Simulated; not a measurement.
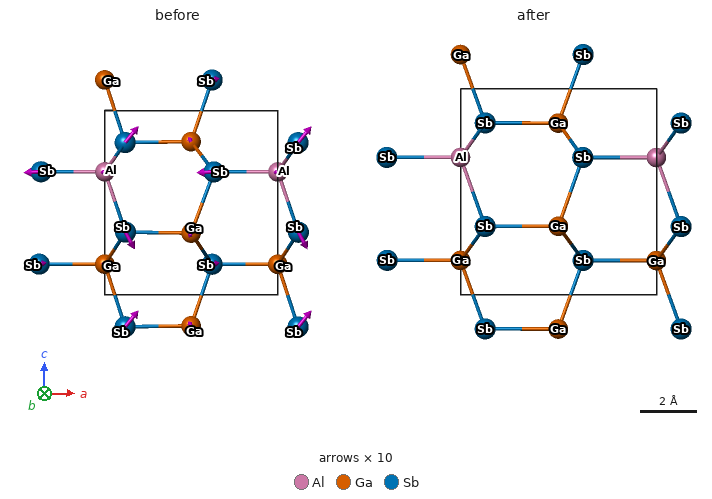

The structure of a crystal of AlGa3Sb4 (a generated structure, set up in Pm) (coarse preliminary run) before (left) and after (right) a relaxation, at one scale. The purple arrows give the displacements (the part carried along by the change of the cell is left out), magnified 10 times.

The picture is a ball-and-stick view of the cell of the calculation, seen along the b axis.

Case: N → Sb on all its sites, cell and atoms relaxed.

The calculation used DFT PBEsol, scalar-relativistic, plane waves, PAW.

The input:
```yaml
crystal:
  lattice:
    - [6.2656084707, 0.0, 0.0001480444]
    - [0.0, 3.856320737, 0.0]
    - [-0.0043689198, 0.0, 6.6751759898]
  atoms:
    - { symbol: Al, position: [0.0006034235, 0.5, 0.6673576246] }
    - { symbol: Ga, position: [0.4991167026, 0.5, 0.3349195796] }
    - { symbol: Ga, position: [0.499027384, 0.0, 0.8315570006] }
    - { symbol: Ga, position: [0.9998617813, 0.0, 0.1661805284] }
    - { symbol: Sb, position: [0.1196687536, 0.5, 0.3400974151] }
    - { symbol: Sb, position: [0.1176459797, 0.0, 0.8263760593] }
    - { symbol: Sb, position: [0.6204436392, 0.0, 0.1662162869] }
    - { symbol: Sb, position: [0.6312323461, 0.5, 0.6672965055] }
basis:
  ecutwfc: 420
kpoints:
  mp_grid: { grid: [4, 6, 4] }
hamiltonian:
  xc: pbesol
scf:
  occupations: { method: gaussian, width: 0.1 }
output:
  forces: true
  stress: true
  eigenvalues: true
relax:
  adjacent_minimum: "off"
  f_tol: 0.05
  max_steps: 60
  cell: { stress_tol: 0.5 }
```

Launched with:
```bash
dft run input.yaml --threads 2 --pin off --max-ram 5120MiB --backend cpu --events-out ev --progress --plain --runs-dir out
```

Question: Summarise the run.

Answer: After 6 accepted moves (8 points after the start) the energy has fallen by 6.440 eV per cell of the calculation. Largest force component: 1.2 eV/Å at the start, 0.0046 eV/Å at the end. The pressure goes from 41.03 to 0.15 GPa. The SCF was repeated twice at an unchanged geometry on a basis and grid sized afresh for the cell, which shifted the energy by 99.5 meV per cell of the calculation at most. The largest move relative to the cell is that of Sb6, 0.077 Å along [1 0 1]. By element the largest moves are Sb 0.077 Å, Ga 0.020 Å, Al 0.017 Å. Cell: a 6.266 → 7.098 Å (+13.3 %), b 3.856 → 4.318 Å (+12.0 %), c 6.675 → 7.461 Å (+11.8 %). Volume +41.8 %. Among the contacts that change: Al1–Sb8 2.314 → 2.670 Å, Al1–Sb5 2.309 → 2.656 Å, Al1–Sb6 2.320 → 2.650 Å, Ga2–Sb7 2.359 → 2.645 Å. Among the angles between lasting bonds that change: Sb6–Al1–Sb6 112.4° → 109.1°, Al1–Sb6–Al1 112.4° → 109.1°, Ga3–Sb6–Ga4 107.2° → 110.0°. The space group stays Pm (No. 6). Cost: 6.1 min on 2 threads of Intel(R) Xeon(R) Processor @ 2.50GHz (Skylake/Cascade Lake) (shared host), peak memory 0.78 GiB.
